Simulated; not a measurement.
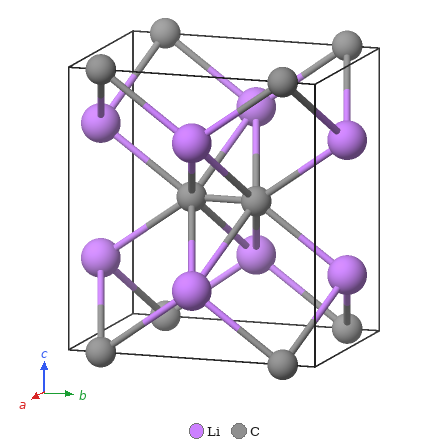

System: LiC, space group Immm (No. 71). The picture shows the conventional cell.

The given structure:
```
CELL_PARAMETERS angstrom
-1.78645 2.40242 2.65239
1.78645 -2.40242 2.65239
1.78645 2.40242 -2.65239
ATOMIC_POSITIONS crystal
Li 0.73853 0.23853 0.50000
Li 0.26147 0.76147 0.50000
C 0.86921 0.00000 0.86921
C 0.13079 0.00000 0.13079
```

Method: perturbation theory at the zone centre of a relaxed insulator, optical modes (intensities summed over a level), dielectric tensors and Born charges, a negative frequency is imaginary, spin-unpolarised plane waves. Level: PBEsol.

periodic directions 3; potentials PAW; wave cutoff 420 eV; k mesh 8×8×8.

Describe the result: the infrared spectrum of the zone-centre phonons.

The strongest infrared line is at 372.4 cm⁻¹, followed by 373.7 (97 % of it) and 430.9 (86 % of it).

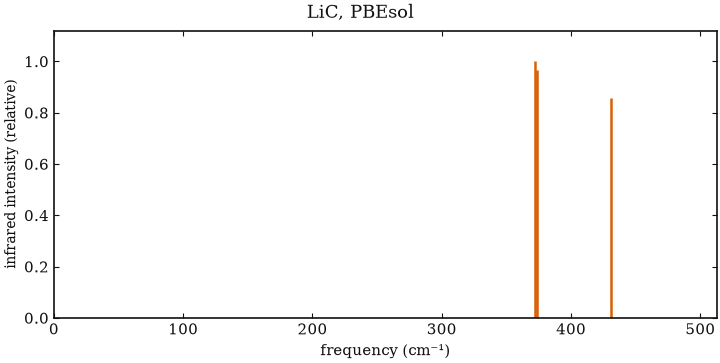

The spectrum is scaled to its strongest line. These are zero-field (TO) frequencies; inactive modes don't show.

A run of the PBEsol phonon calculation behind this took 1.8 min on 2 threads of Arm Neoverse N1, with a peak memory of 0.77 GiB. The command was `dft run input.yaml --threads 2 --pin off --max-ram 2211MiB --backend cpu --events-out ev --progress --plain --runs-dir out`. The host was shared, so the time is rough. The program was a development build.
